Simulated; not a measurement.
## Run report: Ga2AsP, single-point calculation (part 1 of 2)

- system: Ga2AsP (slab, 16 atoms in the cell)
- method: DFT PBEsol, scalar-relativistic, plane waves, PAW, no spin polarisation

The structure derives from a Materials Project entry. It belongs to a series of runs on one base structure; here: (1 0 1) slab cut from the bulk. Figures and captions count atoms from 1; the log counts them from 0 in places.

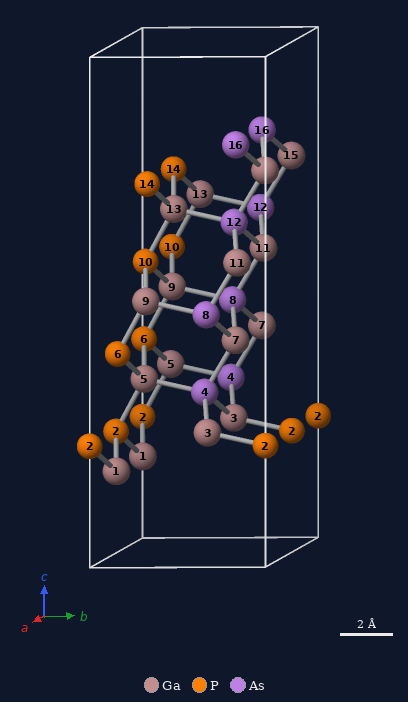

Figure 1. The structure as given in the input (ball-and-stick view of the 2 × 1 repeat of the cell, with the vacuum cut short, seen slightly off an axis; atoms are numbered from 1 in the order of the input). An atom can appear more than once, as a periodic image.

**The input**
```yaml
crystal:
  lattice:
    - [3.922159616, 0.0, 0.0]
    - [-1.961079808, 6.5078762738, 0.0]
    - [0.0, 0.0, 27.9537376651]
  atoms:
    - { symbol: Ga, position: [0.5417711572, 0.0835423144, 0.2683004359] }
    - { symbol: P, position: [9.01385e-05, 0.000180277, 0.3128601724] }
    - { symbol: Ga, position: [0.8218549758, 0.6437099515, 0.3275221443] }
    - { symbol: As, position: [0.2723494103, 0.5446988206, 0.3727255433] }
    - { symbol: Ga, position: [0.087173887, 0.174347774, 0.3879584428] }
    - { symbol: P, position: [0.5454928683, 0.0909857366, 0.4325181793] }
    - { symbol: Ga, position: [0.3672577056, 0.7345154111, 0.4471801513] }
    - { symbol: As, position: [0.8177521401, 0.6355042802, 0.4923835502] }
    - { symbol: Ga, position: [0.6325766168, 0.2651532336, 0.5076164498] }
    - { symbol: P, position: [0.0908955981, 0.1817911962, 0.5521761863] }
    - { symbol: Ga, position: [0.9126604354, 0.8253208707, 0.5668381582] }
    - { symbol: As, position: [0.3631548699, 0.7263097398, 0.6120415572] }
    - { symbol: Ga, position: [0.1779793466, 0.3559586932, 0.6272744567] }
    - { symbol: P, position: [0.6362983279, 0.2725966558, 0.6718341932] }
    - { symbol: Ga, position: [0.4580631652, 0.9161263303, 0.6864961651] }
    - { symbol: As, position: [0.9085575997, 0.8171151994, 0.7316995641] }
basis:
  ecutwfc: 420
kpoints:
  mp_grid: { grid: [7, 4, 1] }
hamiltonian:
  xc: pbesol
scf:
  occupations: { method: gaussian, width: 0.05 }
output:
  forces: true
  stress: true
  eigenvalues: true
  write_density: true
  write_potential: true
  elf: true
  volumetric_format: npy
efield:
  axis: 3
  dipole_correction: true
  ramp_width: 0.04
```

Command:
```bash
dft run input.yaml --threads 2 --pin off --max-ram 5120MiB --backend cpu --events-out ev --progress --plain --runs-dir out
```

**The program's output**
```
Warning: crystal.symmetry: narrowed to the stabiliser of the k-point mesh — unitary ops 2 → 1; excluded 1 operation that carries a point of the 7×4×1 mesh (shift [0, 0, 0]) off the mesh (the run samples exactly the mesh kpoints.mp_grid names, as under crystal.symmetry.detect: false, and its converged state has the mesh's symmetry, not the crystal's; ε∞, the Born charges and the force constants of a linear response (`dielectric:` by the response, `phonons.method: dfpt`) are averaged over those of the crystal's operations that the state keeps within a tolerance, where `mesh_tensors`, `unaveraged_element` or `gamma_mean_max_change_ev_ang2` stands beside them; a row that `dielectric.field_direction` solves alone is averaged likewise, with nothing beside; a Γ-centred mesh of equal divisions is mapped onto itself by every operation and keeps the whole group, as does a half-shifted one under kpoints.further_shifts: images)
Engine: dft, aarch64-unknown-linux-gnu
Pseudopotentials: kind: paw
Pseudopotential: Ga, paw, valence charge 13, recommended cutoff 420 eV (normal), Ga.paw
Pseudopotential: P, paw, valence charge 5, recommended cutoff 420 eV (normal), P.paw
Pseudopotential: As, paw, valence charge 15, recommended cutoff 420 eV (normal), As.paw
Functional definition: PBEsol
  exchange = pbesol_x
  correlation = pbesol_c
Crystal: 16 atoms, lattice volume = 713.517 Å³
Basis set: ecut = 420 eV, 14023 PW (Γ), exchange–correlation on 54×96×384 points (8 copies of the dense FFT grid, shifted against one another)
Bands: 111, of which v1, the nominal top of the filled ones, is band 92 counted from 1 (91 counted from 0)
Symmetry: 1 space group operations
k-points: 15 of 28 (time reversal used)
Non-local potential: Ga, projectors of the file, l = 0: 2, l = 1: 2, l = 2: 3, l = 3: 1
Non-local potential: P, projectors of the file, l = 0: 2, l = 1: 2, l = 2: 2
Non-local potential: As, projectors of the file, l = 0: 2, l = 1: 2, l = 2: 3, l = 3: 1
PAW form: soft (Blöchl's): semilocal exchange-correlation on the pseudo side does not see the compensation charge
PAW frozen core: Ga, regenerated for the run's functional, and the local potential with it (the file was generated under x = pbe(κ = 0.804, μ = 0.2195149727645171), c = pbe(β = 0.06672455060314922))
PAW frozen core: P, regenerated for the run's functional, and the local potential with it (the file was generated under x = pbe(κ = 0.804, μ = 0.2195149727645171), c = pbe(β = 0.06672455060314922))
PAW frozen core: As, regenerated for the run's functional, and the local potential with it (the file was generated under x = pbe(κ = 0.804, μ = 0.2195149727645171), c = pbe(β = 0.06672455060314922))
PAW one-centre angular grid: Ga, 590 points (default); XC on 64 Gauss nodes
PAW one-centre angular grid: P, 110 points (default); XC on 64 Gauss nodes
PAW one-centre angular grid: As, 590 points (default); XC on 64 Gauss nodes
Initial density: superposition of atomic densities (neutral atoms: chi_scale 0, normalization atom), corrected by the library's trained network
Initial wavefunctions: pseudopotential atomic-orbital guess
Functional: x = pbesol(κ = 0.804, μ = 0.12345679012345678), c = pbesol(β = 0.046)
SCF iter   1: F=—  HF=-52157.759560 eV  |F-HF|=—  |Δ(HF+E_count)|=         —  Δρ=4.47e-3  dr2=4.92e-1  ethr=1.77e-3  p=-0.181 e·Å  D=-4.58e-2 V/Å  ΔV_dip=1.28 eV  dr2_dipole=9.47e-3  V_vac-E_F(+/−)=5.58/4.30 eV  ⟨swp⟩=7.9  Hψ=6781  notcnv=0  defer=57
efield: sawtooth ramp at fractional position 0.9800 (placed from the atoms, in the widest stretch of the axis that holds none; the zero of the levels goes with the place), width 0.0400; the density the first Hamiltonian is built on has a dipole p = -0.181 e·Å; the dipole correction subtracts the counter field D = -4.58e-2 V/Å, which shifts the + side's vacuum level by +1.28 eV against the − side's; the planar-averaged density in the ramp window peaks in size at 9.9e-6 e/Å³
preconditioner: auto → LDOS  [metal: Δε(μ)=0.034 eV  Ē_g=13.596 eV  σ=0.050 eV  W_gap=0.33  n_scr=134 (ndim 8)  ℏωp=16.7 eV  f_vac=0.478  D(μ)=4.57/eV (n_scr^D=18)  β→1.0]
SCF iter   2: F=—  HF=-52157.705542 eV  |F-HF|=—  |Δ(HF+E_count)|=   5.40e-2  Δρ=3.12e-3  dr2=9.00e-1  ethr=2.67e-4  p=-0.155 e·Å  D=-3.92e-2 V/Å  ΔV_dip=1.10 eV  dr2_dipole=6.00e-1  V_vac-E_F(+/−)=5.51/4.42 eV  ⟨swp⟩=3.0  Hψ=2548  notcnv=0  defer=172  recentre
SCF iter   3: F=—  HF=-52157.678357 eV  |F-HF|=—  |Δ(HF+E_count)|=   2.72e-2  Δρ=1.36e-3  dr2=9.03e-2  ethr=2.67e-4  p=-0.159 e·Å  D=-4.03e-2 V/Å  ΔV_dip=1.13 eV  dr2_dipole=4.95e-6  V_vac-E_F(+/−)=5.52/4.39 eV  ⟨swp⟩=2.5  Hψ=1859  notcnv=0  defer=172
SCF iter   4: F=—  HF=-52157.673572 eV  |F-HF|=—  |Δ(HF+E_count)|=   4.79e-3  Δρ=6.71e-4  dr2=1.82e-2  ethr=4.91e-5  p=-0.151 e·Å  D=-3.83e-2 V/Å  ΔV_dip=1.07 eV  dr2_dipole=5.57e-4  V_vac-E_F(+/−)=5.51/4.44 eV  ⟨swp⟩=2.1  Hψ=1537  notcnv=0  defer=172
SCF iter   5: F=—  HF=-52157.672096 eV  |F-HF|=—  |Δ(HF+E_count)|=   1.48e-3  Δρ=4.05e-4  dr2=5.35e-3  ethr=9.90e-6  p=-0.147 e·Å  D=-3.72e-2 V/Å  ΔV_dip=1.04 eV  dr2_dipole=1.49e-5  V_vac-E_F(+/−)=5.51/4.47 eV  ⟨swp⟩=2.0  Hψ=2051  notcnv=0  defer=172
SCF iter   6: F=—  HF=-52157.671526 eV  |F-HF|=—  |Δ(HF+E_count)|=   5.70e-4  Δρ=2.44e-4  dr2=1.69e-3  ethr=2.91e-6  p=-0.145 e·Å  D=-3.67e-2 V/Å  ΔV_dip=1.03 eV  dr2_dipole=4.55e-4  V_vac-E_F(+/−)=5.51/4.49 eV  ⟨swp⟩=2.0  Hψ=2604  notcnv=0  defer=172
SCF iter   7: F=—  HF=-52157.671326 eV  |F-HF|=—  |Δ(HF+E_count)|=   2.00e-4  Δρ=1.36e-4  dr2=5.11e-4  ethr=9.16e-7  p=-0.143 e·Å  D=-3.64e-2 V/Å  ΔV_dip=1.02 eV  dr2_dipole=4.94e-5  V_vac-E_F(+/−)=5.51/4.49 eV  ⟨swp⟩=2.0  Hψ=2574  notcnv=0  defer=172
SCF iter   8: F=—  HF=-52157.671255 eV  |F-HF|=—  |Δ(HF+E_count)|=   7.11e-5  Δρ=7.88e-5  dr2=1.62e-4  ethr=2.78e-7  p=-0.142 e·Å  D=-3.61e-2 V/Å  ΔV_dip=1.01 eV  dr2_dipole=9.74e-6  V_vac-E_F(+/−)=5.51/4.50 eV  ⟨swp⟩=2.0  Hψ=2583  notcnv=0  defer=172
SCF iter   9: F=—  HF=-52157.671232 eV  |F-HF|=—  |Δ(HF+E_count)|=   2.30e-5  Δρ=4.20e-5  dr2=3.62e-5  ethr=8.82e-8  p=-0.142 e·Å  D=-3.59e-2 V/Å  ΔV_dip=1.00 eV  dr2_dipole=5.33e-7  V_vac-E_F(+/−)=5.51/4.51 eV  ⟨swp⟩=2.1  Hψ=1876  notcnv=0  defer=172
SCF iter  10: F=—  HF=-52157.671160 eV  |F-HF|=—  |Δ(HF+E_count)|=   7.15e-5  Δρ=2.42e-5  dr2=1.12e-5  ethr=1.97e-8  p=-0.141 e·Å  D=-3.58e-2 V/Å  ΔV_dip=1.00 eV  dr2_dipole=1.18e-6  V_vac-E_F(+/−)=5.51/4.51 eV  ⟨swp⟩=2.0  Hψ=2581  notcnv=0  defer=172
SCF iter  11: F=—  HF=-52157.671159 eV  |F-HF|=—  |Δ(HF+E_count)|=   8.88e-7  Δρ=1.38e-5  dr2=3.57e-6  ethr=6.11e-9  p=-0.141 e·Å  D=-3.58e-2 V/Å  ΔV_dip=1.00 eV  dr2_dipole=5.42e-7  V_vac-E_F(+/−)=5.51/4.51 eV  ⟨swp⟩=2.0  Hψ=2500  notcnv=0  defer=172
SCF iter  12: F=—  HF=-52157.671160 eV  |F-HF|=—  |Δ(HF+E_count)|=   4.77e-7  Δρ=8.89e-6  dr2=2.28e-6  ethr=1.94e-9  p=-0.141 e·Å  D=-3.58e-2 V/Å  ΔV_dip=1.00 eV  dr2_dipole=7.60e-7  V_vac-E_F(+/−)=5.51/4.51 eV  ⟨swp⟩=2.0  Hψ=2576  notcnv=0  defer=172
SCF iter  13: F=—  HF=-52157.671160 eV  |F-HF|=—  |Δ(HF+E_count)|=   1.62e-7  Δρ=4.53e-6  dr2=7.38e-7  ethr=1.24e-9  p=-0.141 e·Å  D=-3.58e-2 V/Å  ΔV_dip=1.00 eV  dr2_dipole=1.64e-7  V_vac-E_F(+/−)=5.51/4.51 eV  ⟨swp⟩=2.0  Hψ=2571  notcnv=0  defer=172
SCF iter  14: F=—  HF=-52157.671160 eV  |F-HF|=—  |Δ(HF+E_count)|=   3.73e-8  Δρ=2.80e-6  dr2=2.37e-7  ethr=4.01e-10  p=-0.141 e·Å  D=-3.58e-2 V/Å  ΔV_dip=1.00 eV  dr2_dipole=8.20e-9  V_vac-E_F(+/−)=5.51/4.51 eV  ⟨swp⟩=2.0  Hψ=2066  notcnv=0  defer=172
SCF iter  15: F=-52157.671160 eV  HF=-52157.671160 eV  |F-HF|=7.13e-8  |Δ(HF+E_count)|=   3.54e-8  Δρ=1.83e-6  dr2=9.86e-8  ethr=5.43e-11  p=-0.141 e·Å  D=-3.58e-2 V/Å  ΔV_dip=1.00 eV  dr2_dipole=4.99e-9  V_vac-E_F(+/−)=5.51/4.51 eV  ⟨swp⟩=19.5  Hψ=14737  notcnv=0
SCF 1 converged in 15 iterations: F = -52157.671160 eV  dr2 = 9.86e-8
  greatest PAW one-centre occupation: 0.999 electrons in one spin orbital (limit 2), on the As atom at site 15 (counted from 0), in its partial waves of l = 2
```

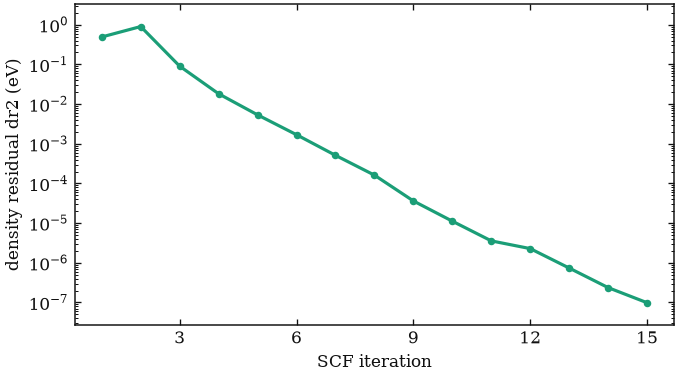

Figure 2. Convergence of the self-consistent field: density residual dr2 against the SCF iteration. The residual falls almost steadily, with no more than small rises.

```
WARN: The output density's exchange-correlation potential varies sharply where the density is thin. Do not read a vacuum level from v_tot or v_xc, or from such a field of the output density. On a cell that repeats whose density bears no net charge and no dipole along the vacuum's axis use v_es (v_loc + v_h of the components); under efield.dipole_correction with no amplitude use v_es + v_field, which holds any external_charges[].barrier, or the levels of the report's work_function block, which leave it out; under a non-zero efield.amplitude the vacuum is tilted and has no level; on a cell that repeats and bears such a dipole with no correction it is tilted too, and efield.dipole_correction with no amplitude gives each side of its ramp a level where efield: is served; in a cell that repeats whose density bears a net charge (total_charge, or a fill off its count) it is curved and has none; of a slab under crystal.periodic whose density bears no net charge use v_es, which has a level on each side, short of where the two are joined; of another it falls or rises all the way out and has none; of a slab beside external_charges read slab_vacuum_level instead, which it has where they leave it neutral. The grid or the basis barely resolves most such structure, and the values can differ between equally converged runs; as a rule a tighter scf.convergence.dr2_threshold does not remove it. Where the density itself ripples (under the LDA too) a higher basis.ecutwfc lessens it. The files hold the spikes' plane waves up to the density's cutoff. Files: v_tot_of_output_density and the like, and their columns of v_z.tsv (output.write_potential); v_xc_of_output_density and the like, and their columns of v_comp_z.tsv (output.write_potential_components). Measured: with its Gaussian average of σ = 0.25 Å subtracted twice, the exchange-correlation potential is over 0.1 eV at 1 of the grid points where the equally averaged density (valence and model cores) is under 1e-3 e/Å³, and 0.124 eV at the most among them, at an averaged density of 1.3e-8 e/Å³. The input density's (outcome.potential() and, of a run that writes arrays, v_tot and v_xc) is over 0.1 eV, so measured, at 1 points of its own thin density, 0.113 eV at the most. See output.write_potential in the manual, Limitations
SCF converged after 15 iterations
Free energy (F): -52157.671160 eV
Harris-Foulkes:  -52157.671160 eV  (|F-HF|=7.13e-8)
Internal energy: -52157.655770 eV  (E = F + TS)
E sigma→0 (E₀):  -52157.663465 eV
Entropy (-TS):   -0.015390 eV (-0.962 meV/atom)
Fermi energy:    1.138188 eV
Dipole field:    D = -0.035735 V/Å  (p = -0.140907 e·Å, saw-weighted, corrected)
Work function:   Φ+ = 5.5085 eV   Φ− = 4.5096 eV
Levels:          The Fermi level and band energies are counted from a zero that moves with the ramp; work functions are not
--- Per-component energies (eV) ---
  E_band       = -2719.669289
  E_kinetic    = 1613.595999
  E_local      = -174162.457072  (includes V_loc(G=0)·N_el)
  E_nonlocal   = 864.722272
  E_hartree    = 86182.172930
  E_xc         = -1102.748704
  E_vxc        = -1018.480099  (∫ρ·V_xc dr)
  E_paw        = -24976.173898  (= ΣΔE_a)
  E_vpaw       = -2382.041765  (= ΣTr[D̂ρ^β])
  E_aug_tail   = -0.000930  (compensation charges beyond the density's cutoff)
  E_efield     = 0.002518  (sawtooth field / dipole correction)
  E_vefield    = 0.633474  (∫n·V_field dr)
  E_ewald      = 59412.277194
  E_core_change = 10.953922  (= ΣΔE_core)
  E_smearing   = -0.015390  (= −TS)
  E_closure    = -0.000000  (closes the sum)
  Σ components = -52157.671160   (vs F -52157.671160, Δ=0.00e0)
```

Timing: the PBEsol single point behind this (16 atoms in its input) took 2.3 min of wall time on 2 threads of Arm Neoverse V2, with a peak memory of 1.7 GiB. The host was shared with other jobs. The program was a development build.
